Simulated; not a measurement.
Run report: Si16H2O, geometry relaxation (part 3 of 3)

The same run, continued: Si16H2O (slab, 19 atoms in the cell); DFT PBE+D3(BJ), scalar-relativistic, plane waves, PAW, no spin polarisation; cutoff 420 eV, 2×3×1 k-mesh, Gaussian smearing of 0.05 eV. The structure derives from an entry of the Crystallography Open Database. The input holds or restrains some coordinates. It belongs to a series of runs on one base structure; here: 1 H2O a cell, upright, over a bridge Si-Si site.

Geometry of the input (Å; fractional positions):
```
7.6672  0.0000  0.0000
0.0000  5.4215  0.0000
0.0000  0.0000  25.3165
Si 0.2500  0.0000  0.3160
Si 0.7500  0.0000  0.3160
Si 0.5000  0.2500  0.3160
Si 0.0000  0.2500  0.3160
Si 0.5000  0.5000  0.3917
Si 0.0000  0.5000  0.3917
Si 0.7500  0.7500  0.3917
Si 0.2500  0.7500  0.3917
Si 0.7500  0.0037  0.4679
Si 0.2500  0.0037  0.4679
Si 0.0000  0.2463  0.4679
Si 0.5000  0.2463  0.4679
Si 0.0000  0.5081  0.5396
Si 0.5000  0.5081  0.5396
Si 0.2500  0.7419  0.5396
Si 0.7500  0.7419  0.5396
O  0.3448  0.5217  0.6550
H  0.3750  0.6250  0.6241
H  0.3750  0.6250  0.6860
```

Trajectory as extended XYZ (Å, eV, eV/Å), 11 of the 49 frames kept, from step=1 to step=49:
```
19
Lattice="7.6672 0.0000 0.0000 0.0000 5.4215 0.0000 0.0000 0.0000 25.3165" Properties=species:S:1:pos:R:3:forces:R:3 step=1 energy=-10767.20019
Si    1.9168    0.0000    8.0000   -0.0068   0.2649   0.2075
Si    5.7504    0.0000    8.0000    0.0032   0.2484   0.1943
Si    3.8336    1.3554    8.0000    0.0005  -0.2436   0.1483
Si    0.0000    1.3554    8.0000    0.0026  -0.2599   0.1562
Si    3.8336    2.7108    9.9168   -0.0006   0.0541  -0.1544
Si    0.0000    2.7108    9.9168    0.0094   0.0530  -0.1668
Si    5.7504    4.0661    9.9168   -0.0090  -0.0576  -0.1835
Si    1.9168    4.0661    9.9168    0.0005  -0.0613  -0.1769
Si    5.7504    0.0199   11.8464    0.0111   0.0008  -0.0024
Si    1.9168    0.0199   11.8464    0.0194  -0.0137  -0.0091
Si    0.0000    1.3355   11.8464   -0.0172  -0.0149   0.0135
Si    3.8336    1.3355   11.8464   -0.0079  -0.0284   0.0103
Si    0.0000    2.7545   13.6600    0.0056  -0.0262  -0.0378
Si    3.8336    2.7545   13.6600    0.1387  -0.0655  -0.2730
Si    1.9168    4.0224   13.6600   -0.0975   0.1359  -0.1101
Si    5.7504    4.0224   13.6600    0.0014   0.0257   0.0253
O     2.6439    2.8282   16.5830    0.2607   0.6019   0.4931
H     2.8752    3.3885   15.8000   -0.1475  -0.1875   0.5760
H     2.8752    3.3885   17.3661   -0.1667  -0.4255  -0.7103
19
Lattice="7.6672 0.0000 0.0000 0.0000 5.4215 0.0000 0.0000 0.0000 25.3165" Properties=species:S:1:pos:R:3:forces:R:3 step=6 energy=-10767.47041
Si    1.9168    0.0000    8.0000    0.0454   0.3645   0.4811
Si    5.7504    0.0000    8.0000   -0.0285   0.3025   0.4824
Si    3.8336    1.3554    8.0000   -0.0239  -0.3148  -0.1353
Si    0.0000    1.3554    8.0000    0.0109  -0.3088  -0.0425
Si    3.8336    2.7108    9.9168    0.0063   0.0466  -0.0883
Si    0.0000    2.7108    9.9168   -0.0046   0.0674  -0.0666
Si    5.7504    4.0661    9.9168    0.0297  -0.1807  -0.3295
Si    1.9168    4.0661    9.9168   -0.0244  -0.1967  -0.3042
Si    5.7647   -0.0288   11.8765    0.0021  -0.0265  -0.0903
Si    1.9104   -0.0139   11.8639   -0.0040  -0.0278  -0.1254
Si   -0.0017    1.3101   11.8223    0.0027   0.0522   0.0016
Si    3.8416    1.2720   11.7979    0.0023   0.0769   0.0386
Si    0.0105    2.8694   13.5148   -0.0141   0.0914  -0.3579
Si    3.8340    2.9595   13.3642   -0.0127   0.1459  -0.2359
Si    1.9034    4.1664   13.8112    0.1194  -0.0578   0.4142
Si    5.7706    4.1415   13.8213   -0.1105  -0.0531   0.3613
O     2.7484    2.7766   16.8894   -0.1783   1.0217  -0.8922
H     2.5715    3.4077   16.1214    0.1702  -0.8361   0.9054
H     2.9123    3.4051   17.6159    0.0118  -0.1674  -0.0157
19
Lattice="7.6672 0.0000 0.0000 0.0000 5.4215 0.0000 0.0000 0.0000 25.3165" Properties=species:S:1:pos:R:3:forces:R:3 step=11 energy=-10767.68379
Si    1.9168    0.0000    8.0000    0.0017   0.4811   0.4599
Si    5.7504    0.0000    8.0000   -0.0055   0.4720   0.4527
Si    3.8336    1.3554    8.0000    0.0017  -0.5027  -0.1047
Si    0.0000    1.3554    8.0000   -0.0042  -0.5046  -0.1076
Si    3.8336    2.7108    9.9168    0.0215   0.1947  -0.1178
Si    0.0000    2.7108    9.9168   -0.0336   0.2075  -0.1277
Si    5.7504    4.0661    9.9168   -0.0160  -0.1443  -0.2432
Si    1.9168    4.0661    9.9168   -0.0045  -0.1314  -0.2132
Si    5.7383   -0.0605   11.9222    0.0069  -0.0478  -0.0176
Si    1.9063   -0.0195   11.8963    0.0143  -0.0440   0.0060
Si   -0.0253    1.2841   11.7880    0.0288  -0.0064   0.0265
Si    3.8355    1.2905   11.7960   -0.0263  -0.0225   0.0102
Si   -0.0458    3.0783   13.2407   -0.0143  -0.0022  -0.0149
Si    3.8113    3.0883   13.2451   -0.0041   0.0086   0.0441
Si    1.8742    4.2083   13.9311    0.0403   0.0256  -0.0512
Si    5.7233    4.2099   13.9938   -0.0358   0.0184  -0.0056
O     2.9187    2.8423   16.8810    0.0178   0.0024   0.0192
H     2.5231    3.5000   16.2761    0.0014   0.0072   0.0197
H     3.2109    3.3747   17.6386    0.0097  -0.0118  -0.0344
19
Lattice="7.6672 0.0000 0.0000 0.0000 5.4215 0.0000 0.0000 0.0000 25.3165" Properties=species:S:1:pos:R:3:forces:R:3 step=15 energy=-10767.69484
Si    1.9168    0.0000    8.0000    0.0009   0.4824   0.4593
Si    5.7504    0.0000    8.0000   -0.0100   0.4749   0.4458
Si    3.8336    1.3554    8.0000    0.0104  -0.4984  -0.0971
Si    0.0000    1.3554    8.0000   -0.0046  -0.5058  -0.1048
Si    3.8336    2.7108    9.9168    0.0272   0.1781  -0.0875
Si    0.0000    2.7108    9.9168   -0.0309   0.1876  -0.0997
Si    5.7504    4.0661    9.9168   -0.0174  -0.1615  -0.2621
Si    1.9168    4.0661    9.9168   -0.0085  -0.1447  -0.2382
Si    5.7462   -0.0642   11.9181    0.0029   0.0053  -0.0037
Si    1.9148   -0.0213   11.8919   -0.0042   0.0081   0.0026
Si   -0.0167    1.2859   11.7950    0.0049  -0.0006  -0.0021
Si    3.8415    1.2907   11.8017   -0.0024   0.0068  -0.0124
Si   -0.0579    3.0876   13.2410    0.0005   0.0098   0.0044
Si    3.8070    3.0780   13.2684   -0.0072   0.0044   0.0289
Si    1.8716    4.2151   13.9231   -0.0115  -0.0177   0.0043
Si    5.7112    4.2241   13.9992    0.0077  -0.0167   0.0048
O     3.1558    2.8300   16.7405   -0.2500   0.5792  -0.0980
H     2.5670    3.5304   16.3545    0.4836  -0.4838   0.2889
H     3.7358    3.3214   17.3545   -0.1921  -0.1076  -0.2337
19
Lattice="7.6672 0.0000 0.0000 0.0000 5.4215 0.0000 0.0000 0.0000 25.3165" Properties=species:S:1:pos:R:3:forces:R:3 step=20 energy=-10767.75187
Si    1.9168    0.0000    8.0000    0.0095   0.4771   0.4626
Si    5.7504    0.0000    8.0000   -0.0157   0.4765   0.4442
Si    3.8336    1.3554    8.0000    0.0142  -0.4823  -0.0903
Si    0.0000    1.3554    8.0000   -0.0109  -0.5110  -0.1080
Si    3.8336    2.7108    9.9168    0.0313   0.1723  -0.0705
Si    0.0000    2.7108    9.9168   -0.0292   0.1871  -0.0943
Si    5.7504    4.0661    9.9168   -0.0322  -0.1536  -0.2496
Si    1.9168    4.0661    9.9168   -0.0076  -0.1298  -0.2273
Si    5.7476   -0.0615   11.9167   -0.0023   0.0047  -0.0013
Si    1.9212   -0.0150   11.8895   -0.0050   0.0014  -0.0082
Si   -0.0143    1.2859   11.7947   -0.0053   0.0016  -0.0017
Si    3.8444    1.3029   11.8105    0.0066  -0.0056   0.0071
Si   -0.0790    3.0855   13.2417    0.0081  -0.0114   0.0000
Si    3.7932    3.0632   13.3197   -0.0097  -0.0130   0.0468
Si    1.8460    4.2196   13.9136    0.0039   0.0145   0.0102
Si    5.7032    4.2336   14.0040    0.0090   0.0219  -0.0200
O     3.5192    2.5791   16.3118   -0.3417   0.6000  -0.0391
H     2.8260    3.2769   16.1721    0.4396  -0.5159   0.0549
H     4.2516    3.0892   16.7079   -0.0639  -0.1344  -0.1155
19
Lattice="7.6672 0.0000 0.0000 0.0000 5.4215 0.0000 0.0000 0.0000 25.3165" Properties=species:S:1:pos:R:3:forces:R:3 step=25 energy=-10767.92355
Si    1.9168    0.0000    8.0000    0.0178   0.4741   0.4342
Si    5.7504    0.0000    8.0000   -0.0322   0.4702   0.4175
Si    3.8336    1.3554    8.0000    0.0133  -0.4830  -0.0214
Si    0.0000    1.3554    8.0000   -0.0055  -0.4987  -0.0847
Si    3.8336    2.7108    9.9168    0.0231   0.1412  -0.0750
Si    0.0000    2.7108    9.9168   -0.0208   0.2015  -0.1146
Si    5.7504    4.0661    9.9168   -0.0474  -0.0923  -0.2343
Si    1.9168    4.0661    9.9168    0.0096  -0.0849  -0.2388
Si    5.7379   -0.0266   11.8932    0.0004   0.0091   0.0009
Si    1.9121    0.0058   11.8713    0.0032  -0.0013  -0.0096
Si   -0.0182    1.3086   11.8063   -0.0026   0.0139  -0.0078
Si    3.8318    1.3337   11.8282    0.0026   0.0395   0.0056
Si   -0.0439    3.0870   13.2743   -0.0015   0.0064  -0.0156
Si    3.8021    3.0448   13.4341    0.0233  -0.0222  -0.0451
Si    1.8500    4.2864   13.9146    0.0480  -0.0491   0.0611
Si    5.7439    4.2827   13.9712   -0.0341  -0.0183   0.0041
O     3.7346    2.1996   15.6149   -0.1348   0.1305   0.0061
H     2.9644    2.7690   15.8546    0.1614  -0.1730  -0.0374
H     4.5080    2.7016   15.9506   -0.0240  -0.0634  -0.0451
19
Lattice="7.6672 0.0000 0.0000 0.0000 5.4215 0.0000 0.0000 0.0000 25.3165" Properties=species:S:1:pos:R:3:forces:R:3 step=30 energy=-10767.98490
Si    1.9168    0.0000    8.0000    0.0260   0.4882   0.4168
Si    5.7504    0.0000    8.0000   -0.0242   0.4888   0.4192
Si    3.8336    1.3554    8.0000   -0.0020  -0.5581   0.0053
Si    0.0000    1.3554    8.0000    0.0004  -0.4928  -0.0777
Si    3.8336    2.7108    9.9168   -0.0036   0.1431  -0.2462
Si    0.0000    2.7108    9.9168    0.0017   0.1174  -0.0772
Si    5.7504    4.0661    9.9168   -0.0201  -0.1045  -0.2162
Si    1.9168    4.0661    9.9168    0.0266  -0.1084  -0.2202
Si    5.7459   -0.0354   11.8999    0.0022   0.0006   0.0017
Si    1.9208   -0.0392   11.9015    0.0015   0.0029   0.0017
Si    0.0010    1.2882   11.8065    0.0013  -0.0010   0.0015
Si    3.8327    1.3042   11.7824    0.0002   0.0229  -0.0055
Si    0.0078    3.0647   13.2714   -0.0017  -0.0033   0.0034
Si    3.8395    2.9812   13.3975   -0.0027  -0.0618   0.0657
Si    1.9146    4.2279   13.9607    0.0127   0.0003  -0.0113
Si    5.7656    4.2267   13.9540   -0.0115   0.0029  -0.0112
O     3.8514    1.7390   15.1604   -0.1742   0.3708   0.3245
H     3.0613    2.0581   15.6604    0.1980  -0.1879  -0.2417
H     4.6186    2.0930   15.6635   -0.0302  -0.1209  -0.1339
19
Lattice="7.6672 0.0000 0.0000 0.0000 5.4215 0.0000 0.0000 0.0000 25.3165" Properties=species:S:1:pos:R:3:forces:R:3 step=35 energy=-10768.02856
Si    1.9168    0.0000    8.0000    0.0324   0.5079   0.4165
Si    5.7504    0.0000    8.0000   -0.0250   0.4783   0.4190
Si    3.8336    1.3554    8.0000   -0.0112  -0.5610   0.0186
Si    0.0000    1.3554    8.0000    0.0055  -0.4873  -0.0782
Si    3.8336    2.7108    9.9168    0.0063   0.1663  -0.2864
Si    0.0000    2.7108    9.9168   -0.0172   0.1166  -0.0725
Si    5.7504    4.0661    9.9168   -0.0182  -0.0669  -0.1755
Si    1.9168    4.0661    9.9168    0.0373  -0.1083  -0.2445
Si    5.7464   -0.0314   11.9055   -0.0040  -0.0140   0.0130
Si    1.9277   -0.0257   11.8885   -0.0112  -0.0225  -0.0111
Si    0.0034    1.2955   11.8125    0.0163  -0.0117  -0.0039
Si    3.8379    1.3189   11.7849   -0.0080   0.0406   0.0249
Si    0.0199    3.0697   13.2809   -0.0029   0.0193   0.0424
Si    3.8323    2.9704   13.4367   -0.0162  -0.0746  -0.0317
Si    1.9236    4.2559   13.9575   -0.0117   0.0170   0.0267
Si    5.7629    4.2117   13.9490    0.0370   0.0404  -0.0019
O     3.8883    1.7436   15.0684   -0.2321   0.0840   0.3601
H     2.9948    1.6035   15.4733    0.3872  -0.0447  -0.2643
H     4.4712    2.1587   15.7443   -0.1634  -0.0793  -0.1514
19
Lattice="7.6672 0.0000 0.0000 0.0000 5.4215 0.0000 0.0000 0.0000 25.3165" Properties=species:S:1:pos:R:3:forces:R:3 step=39 energy=-10768.20109
Si    1.9168    0.0000    8.0000    0.0632   0.5151   0.4058
Si    5.7504    0.0000    8.0000    0.0107   0.4550   0.4344
Si    3.8336    1.3554    8.0000   -0.0573  -0.5439   0.0391
Si    0.0000    1.3554    8.0000   -0.0089  -0.4735  -0.0666
Si    3.8336    2.7108    9.9168    0.0000   0.1933  -0.3201
Si    0.0000    2.7108    9.9168   -0.0393   0.0885  -0.0537
Si    5.7504    4.0661    9.9168    0.0291  -0.0364  -0.1294
Si    1.9168    4.0661    9.9168    0.0395  -0.1251  -0.2604
Si    5.7575   -0.0300   11.9171    0.0112   0.0103   0.0177
Si    1.9319   -0.0269   11.8825   -0.0082   0.0012  -0.0168
Si    0.0170    1.3156   11.8347    0.0103   0.0059  -0.0030
Si    3.8433    1.3189   11.7792    0.0078  -0.0087   0.0082
Si    0.0476    3.0876   13.3279   -0.0131   0.0295   0.0391
Si    3.8367    2.9312   13.4653    0.0190  -0.0652   0.1188
Si    1.9653    4.2840   13.9772    0.0711   0.0381  -0.0051
Si    5.7657    4.1979   13.9499    0.0029   0.0138  -0.0411
O     3.8798    1.6723   15.0068   -0.4460  -0.0438   0.5356
H     3.1184    0.9868   15.0328    0.5061   0.3553  -0.0833
H     3.9557    2.1387   15.8810   -0.1972  -0.4088  -0.6189
19
Lattice="7.6672 0.0000 0.0000 0.0000 5.4215 0.0000 0.0000 0.0000 25.3165" Properties=species:S:1:pos:R:3:forces:R:3 step=44 energy=-10768.31562
Si    1.9168    0.0000    8.0000    0.0819   0.5256   0.4246
Si    5.7504    0.0000    8.0000    0.0297   0.4385   0.4426
Si    3.8336    1.3554    8.0000   -0.0773  -0.5437   0.0305
Si    0.0000    1.3554    8.0000   -0.0249  -0.4620  -0.0822
Si    3.8336    2.7108    9.9168    0.0534   0.1965  -0.3273
Si    0.0000    2.7108    9.9168   -0.0796   0.0402  -0.0189
Si    5.7504    4.0661    9.9168    0.0321  -0.0420  -0.1405
Si    1.9168    4.0661    9.9168    0.0098  -0.1679  -0.3375
Si    5.7667   -0.0615   11.9374   -0.0026   0.0049  -0.0225
Si    1.9373   -0.0059   11.8517   -0.0164   0.0067   0.0154
Si    0.0115    1.3203   11.8477   -0.0023  -0.0023   0.0051
Si    3.8643    1.3065   11.7662    0.0045  -0.0133   0.0125
Si    0.0176    3.0866   13.3547   -0.0139   0.0000  -0.0167
Si    3.8044    2.8582   13.5022   -0.0252   0.0165   0.0212
Si    1.9662    4.2700   13.9145    0.0178   0.0425  -0.0239
Si    5.7260    4.1636   13.9764   -0.0004  -0.0100   0.0324
O     3.5457    1.6016   14.9822   -0.1388  -0.0033   0.2377
H     3.0018    0.7640   14.7247    0.0246  -0.0052  -0.0205
H     3.0605    2.0039   15.7375    0.1278  -0.0216  -0.2317
19
Lattice="7.6672 0.0000 0.0000 0.0000 5.4215 0.0000 0.0000 0.0000 25.3165" Properties=species:S:1:pos:R:3:forces:R:3 step=49 energy=-10768.32036
Si    1.9168    0.0000    8.0000    0.0783   0.5307   0.4278
Si    5.7504    0.0000    8.0000    0.0296   0.4422   0.4365
Si    3.8336    1.3554    8.0000   -0.0742  -0.5444   0.0295
Si    0.0000    1.3554    8.0000   -0.0283  -0.4675  -0.0842
Si    3.8336    2.7108    9.9168    0.0630   0.1930  -0.3090
Si    0.0000    2.7108    9.9168   -0.0935   0.0475  -0.0236
Si    5.7504    4.0661    9.9168    0.0268  -0.0389  -0.1432
Si    1.9168    4.0661    9.9168    0.0008  -0.1604  -0.3367
Si    5.7590   -0.0663   11.9397   -0.0010   0.0000  -0.0030
Si    1.9270    0.0065   11.8443    0.0030   0.0025   0.0025
Si   -0.0021    1.3251   11.8497    0.0001  -0.0008   0.0011
Si    3.8602    1.3084   11.7697   -0.0005  -0.0001   0.0014
Si    0.0031    3.0979   13.3499   -0.0021  -0.0001   0.0005
Si    3.7942    2.8618   13.5049   -0.0013  -0.0020  -0.0019
Si    1.9574    4.2821   13.9006    0.0056  -0.0012  -0.0003
Si    5.7137    4.1688   13.9916    0.0011   0.0003   0.0043
O     3.5025    1.6252   15.0041    0.0022  -0.0159  -0.0011
H     2.9980    0.7674   14.7348   -0.0063   0.0218   0.0092
H     2.9375    2.0636   15.6729   -0.0031  -0.0067  -0.0100
```

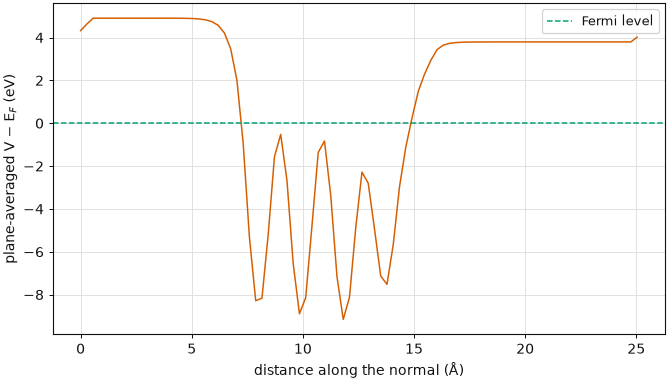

Plane average of the electrostatic potential energy of an electron across the cell, from the Fermi level. The vacuum level lies 3.80 eV above the Fermi level on the upper side and 4.91 eV on the lower.

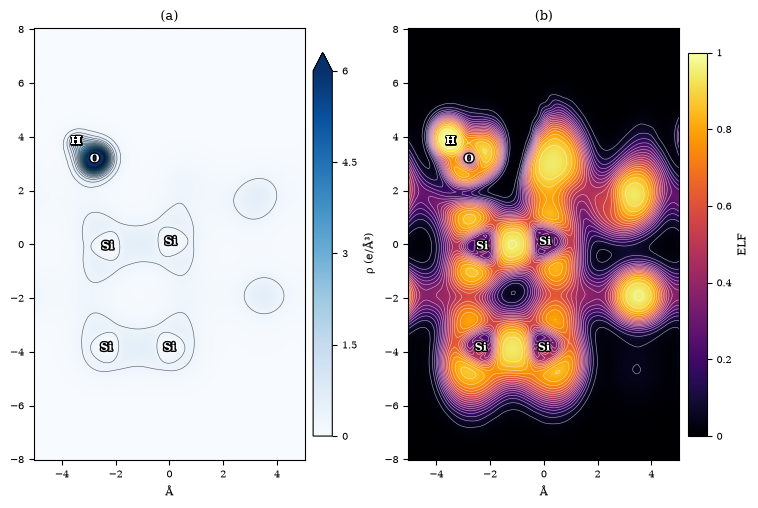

(a) valence charge density (pseudo); (b) electron localisation function on the (110) plane of the calculation cell, a cut from vacuum to vacuum. The section cuts through Si, O and H sites. O–H (0.98 Å): ρ at the midpoint is about 3.7 e/Å³; the ELF climbs to about 1 towards the hydrogen, as it does in any bond to H; a covalent bond by its length. Si–Si (2.35 Å): ρ is about 0.56 e/Å³ halfway, a local maximum along the line; the ELF peaks at about 0.95 between the atoms (a shared electron pair). The density dies away to nearly zero in the vacuum. In a PAW calculation such maps are meaningful between the atoms, not at the nuclei.

Summary:

```json
{"quantity": "outcome", "value": "converged under the restraints of the input"}
{"quantity": "electrons treated", "value": "72"}
{"quantity": "free energy", "value": "−10768.3204 eV"}
{"quantity": "vacuum level above the Fermi level, top face", "value": "3.80 eV"}
{"quantity": "vacuum level above the Fermi level, bottom face", "value": "4.91 eV"}
{"quantity": "Fermi energy", "value": "−0.928 eV"}
{"quantity": "gap on the k-point mesh", "value": "0.04 eV"}
{"quantity": "final volume", "value": "1052.35 Å³"}
{"quantity": "vacuum level above the Fermi level (upper face)", "value": "3.80 eV"}
{"quantity": "largest force (length of the vector) at the end, held atoms and coordinates included", "value": "0.686 eV/Å"}
{"quantity": "wall time", "value": "14 min (CPU time 27 min)"}
{"quantity": "peak memory", "value": "1.2 GiB"}
```

Notes on the run: the exchange-correlation potential is rough where the density is thin.

Hardware used: 2 threads of Arm Neoverse V1. The host was shared, and the program was a development build.
